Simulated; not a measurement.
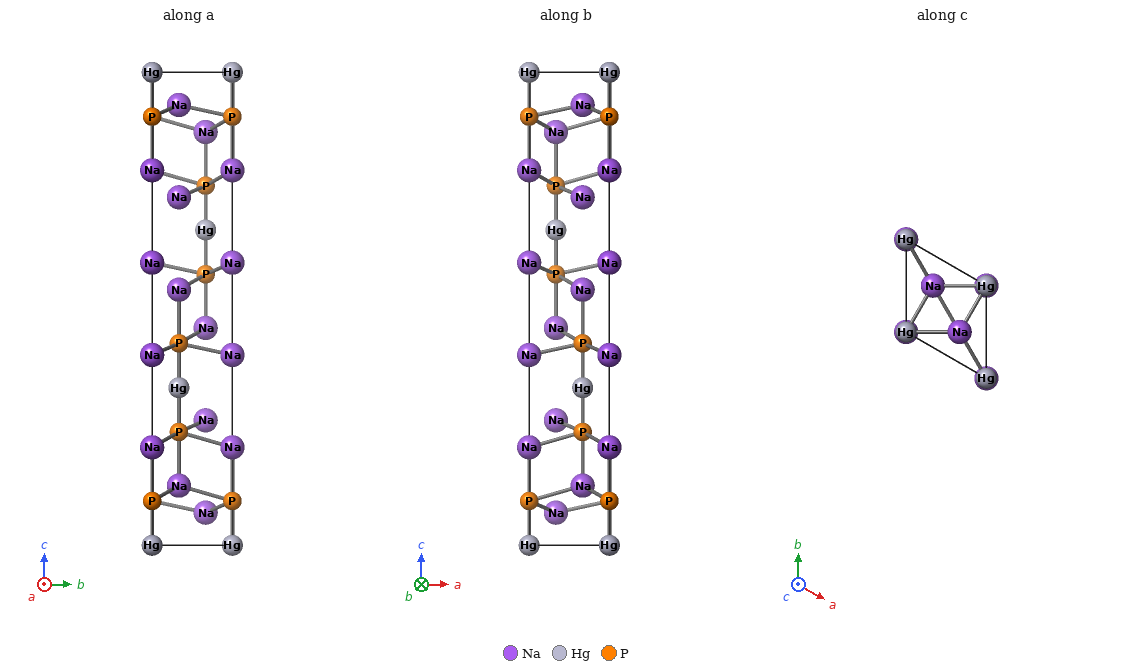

We look at a ball-and-stick model of the crystal along the a axis, along the b axis and along the c axis. One conventional unit cell is framed, with atoms on its boundary repeated.

The box has a = 4.973 Å, b = 4.973 Å, c = 25.384 Å, α = 90.00°, β = 90.00°, γ = 120.00°.

Counted as bonded: Hg–P up to 3.00 Å, Na–P up to 3.55 Å (cut-off distances).

The composition is Na4HgP2.

### Give the crystal system and centring.

Rhombohedral (trigonal R) lattice; the crystal system is trigonal.

### What is Hg bonded to?

Each Hg has two P in a linear arrangement at about 2.4 Å.

### Describe the bonded network.

With all bonds counted the structure is a three-dimensional framework. Leaving out the bonds to Na, what remains is separate HgP2 groups.

Starting structure: a structure as deposited in the Crystallography Open Database. Earlier steps of the study may have refined or changed the cell and positions. It was run through an electronic-structure code as a DFT input.

A run of the PBEsol single point behind this (7 atoms in its input) needed 41 s (wall time) on one thread (processor not recorded). The program was a development build.
